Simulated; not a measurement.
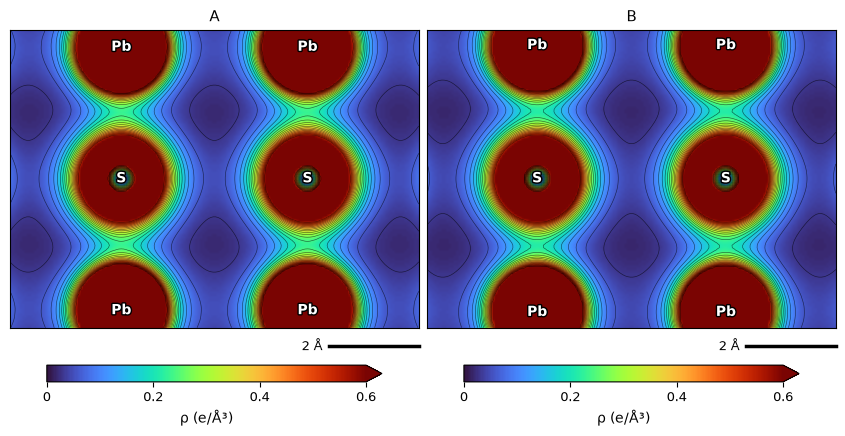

PbS. The valence charge density (pseudo) of two cells that differ in size, on the (101̄) plane of each (indices in the axes of the calculation cell), at one length scale and on one colour scale: B has 26.6 Å³ an atom and A 25.6.

Computed with Kohn-Sham DFT of a periodic cell, r2SCAN-EpsX, built-in PAW.

Core electrons are frozen (PAW), and the valence fields are smoothed inside the atomic spheres.

**What does the compression do to the bonding and the properties?**

From the larger cell to the smaller, the shortest Pb–S contact goes from 2.99 to 2.95 Å, and the density at its midpoint from 0.22 to 0.23 e/Å³; the pressure goes from 0.1 to 2.7 GPa; the Kohn–Sham gap goes from 0.96 eV to 0.78 eV.

Timing: of two timed runs behind this (r2SCAN-EpsX single point; inputs of 2 atoms), the shorter took 38 s of wall time and the longer 39 s, on 2 threads of Arm Neoverse V2. The hosts were shared with other jobs. The program was a development build.
